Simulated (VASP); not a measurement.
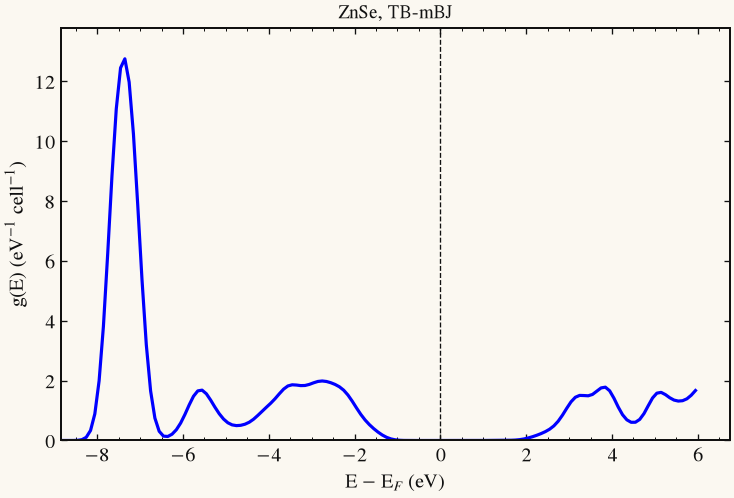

Density of states. Energies are counted from the Fermi level, put mid-gap where there is a gap. The DOS curve is built from the levels of the k mesh with Gaussians 0.55 eV wide, which also blur the band edges; ripples of that width can come from the mesh.

System: zincblende ZnSe, space group F-43m, 2 atoms in the primitive cell.

```
Zn Se
1.0
     0.00000    2.82066    2.82066
     2.82066    0.00000    2.82066
     2.82066    2.82066    0.00000
Zn Se
1 1
Direct
  0.00000 0.00000 0.00000
  0.25000 0.25000 0.25000
```

VASP 6.6.1; TB-mBJ, VASP PAW PBE potentials, release 64 (Zn, Se), no spin polarisation, no spin-orbit coupling, 8×8×8 k mesh, 520 eV cutoff, Gaussian smearing of 0.03 eV.

Q: Metal or insulator, going by the density of states?

A: There is a gap; over the k points computed it is 2.82 eV (direct to within 0.02 eV).

Q: Where is the tallest peak of the filled states in the window?

A: Within the window shown, the tallest peak of the filled states lies 5.9 eV under the valence-band top, at about 13 states per eV and cell.

The PAW data sets were made with another functional. Spin-orbit coupling is left out, which matters for Se. This is a model potential built to give gaps, with no total energy. The cell was relaxed beforehand with PBEsol.

Run time: the TB-mBJ band structure behind this (2 atoms in its input) took 72 s on one MPI rank of Intel Xeon 6975P-C (Granite Rapids). The command was `mpirun -np 1 vasp_std > vasp.out`. The host was shared, so the time is rough.
